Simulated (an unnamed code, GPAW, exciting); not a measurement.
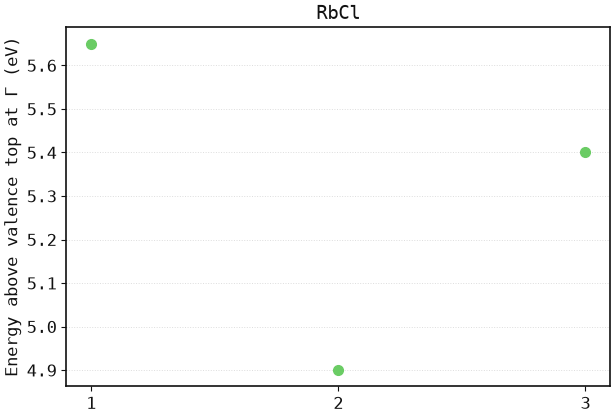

Lowest conduction level at Γ, counted from the valence-band top at Γ, by several methods on one cell of rocksalt RbCl, space group Fm-3m, 2 atoms in the primitive cell; cubic a = 6.548 Å. All runs are without spin-orbit coupling and carry no moments.

Question: Which column is which method? They are RPBE, PBEsol and r2SCAN.

Answer: 1 is r2SCAN; 2 is PBEsol; 3 is RPBE.

| method | program | Γ (eV) |
| --- | --- | --- |
| PBEsol | exciting | 4.90 |
| RPBE | GPAW | 5.40 |
| r2SCAN | unnamed-code LAPW | 5.65 |

Settings. PBEsol: all-electron LAPW+lo, shipped species files, valence relativity iora*, 7×7×7 k mesh, Gaussian smearing of 0.1 eV (exciting sodium). RPBE: the program's PAW data sets (release 1.2.1) made for this functional, 7×7×7 k mesh, 600 eV cutoff, Gaussian smearing of 0.1 eV (GPAW 26.7.0). r2SCAN: r2SCAN with D4 dispersion, all-electron LAPW, 7×7×7 k mesh, Fermi-Dirac smearing of 0.1 eV (unnamed code).

The runs come from different programs, which adds differences of its own. LDA, GGA and most meta-GGA functionals understate gaps.
